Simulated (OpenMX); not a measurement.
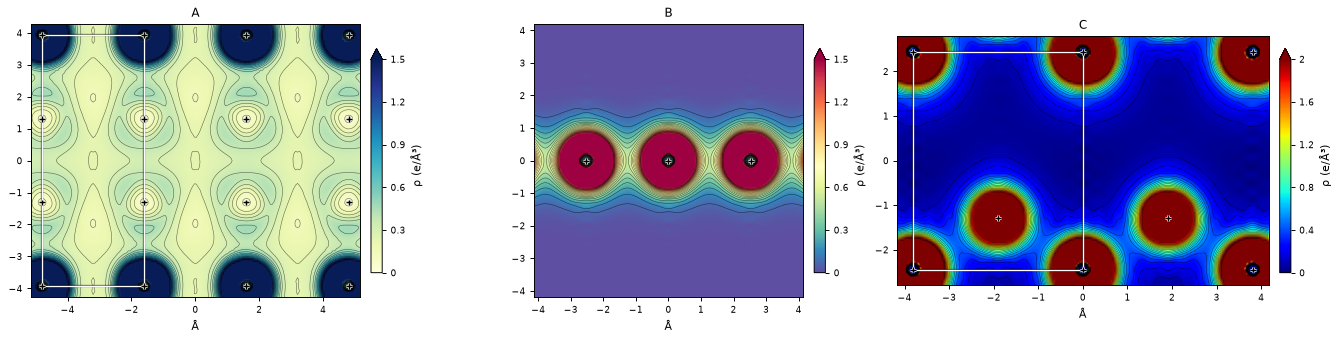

The valence electron density of 3 systems, each on a plane through atoms (crosses mark nuclei in the plane).

These are results of Kohn-Sham DFT of a periodic cell, PBE, OpenMX 2013 PBE set (OpenMX), not measurements.

System 1: Pt, the (010) plane of the calculation cell, a cut from vacuum to vacuum. 

```yaml
crystal:
  lattice:
    - [2.52308, 0.00000, 0.00000]
    - [0.00000, 2.52308, 0.00000]
    - [0.00000, 0.00000, 23.80000]
  atoms:
    - { symbol: Pt, position: [0.00000, 0.00000, 0.29412] }
```

System 2: Si₂Mo, the (100) plane of the conventional cell. Space group I4/mmm.

```
Mo Si
1.0
     3.20000    0.00000    0.00000
     0.00000    3.20000    0.00000
     0.00000    0.00000    7.86100
Mo Si
2 4
Direct
  0.00000 0.00000 0.00000
  0.50000 0.50000 0.50000
  0.00000 0.00000 0.66700
  0.50000 0.50000 0.16700
  0.00000 0.00000 0.33300
  0.50000 0.50000 0.83300
```

System 3: SnO, the (010) plane of the conventional cell. Space group P4/nmm; a cell that goes back to a database of computed crystals (as listed there, or changed since), not necessarily the ambient phase; not relaxed (largest force 0.9 eV/Å); computed pressure about 7 GPa in this cell.

```yaml
crystal:
  lattice:
    - [3.81370, 0.00000, 0.00000]
    - [0.00000, 3.81370, 0.00000]
    - [0.00000, 0.00000, 4.88691]
  atoms:
    - { symbol: Sn, position: [0.50000, 0.00000, 0.76463] }
    - { symbol: Sn, position: [0.00000, 0.50000, 0.23537] }
    - { symbol: O, position: [0.00000, 0.00000, 0.00000] }
    - { symbol: O, position: [0.50000, 0.50000, 0.00000] }
```

Question: Which map belongs to which system?

Answer: Panel A is system 2, Si₂Mo: the plane holds Mo and Si. Si–Mo (2.62 Å): ρ at the midpoint is about 0.39 e/Å³. Panel B is system 1, Pt: the plane holds Pt. Pt–Pt (2.52 Å): ρ at the midpoint is about 0.51 e/Å³. Panel C is system 3, SnO: the plane holds Sn and O. Sn–O (2.23 Å): ρ at the midpoint is about 0.44 e/Å³.

Cost: 3 timed runs behind this (PBE band structure) took 37 s to 4.8 min of wall time each, on one thread of AMD EPYC 9R45 (Zen 5) or Arm Neoverse V1. Launch command of the longest: `openmx Si2Mo.dat -nt 1 > Si2Mo.std`. The hosts were shared with other jobs.
